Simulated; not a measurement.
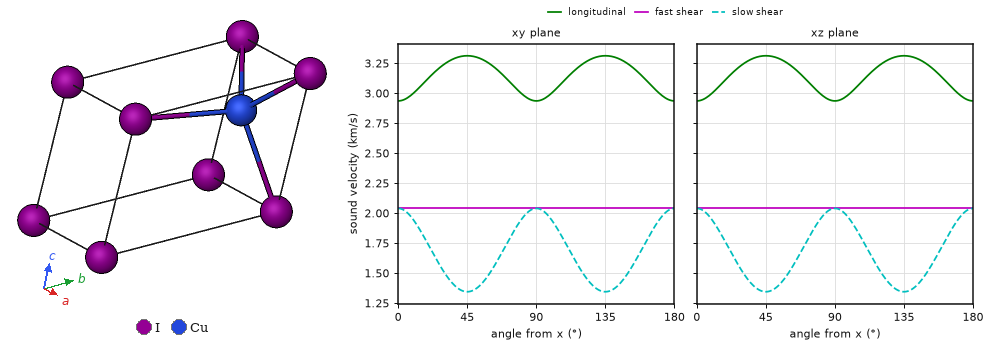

The figure shows the sound velocities against the direction of travel in the xy and xz planes, from the elastic constants and the density for CuI, space group F-43m (No. 216). The cell is drawn beside the plot.

Structure:
```
CELL_PARAMETERS angstrom
0.00000 3.03150 3.03150
3.03150 0.00000 3.03150
3.03150 3.03150 0.00000
ATOMIC_POSITIONS crystal
I 0.00000 0.00000 0.00000
Cu 0.75000 0.75000 0.75000
```

Calculation: plane-wave DFT, no spin polarisation; elastic constants in Voigt order on the axes of the given cell. Level: PBEsol.

- k mesh: 6×6×6
- occupations: fixed
- potentials: built-in PAW
- wave cutoff: 420 eV
- density cutoff: 1680 eV
- program settings: xc grid level 2, xc grid task forces

### How fast does sound travel along the Cartesian axes?

Along x the longitudinal wave runs at 2.94 km/s and the transverse ones at 2.04 and 2.04 km/s, the same along y and z; along x + y they run at 3.31, 2.04 and 1.34 km/s (density 5.68 g/cm³).

The PBEsol elastic-constant run behind this (2 atoms in its input) took 50 s of wall time on 2 threads of Intel Xeon at 2.5 GHz (Skylake/Cascade Lake), with a peak memory of 0.43 GiB. The host was shared, and the program was a development build.
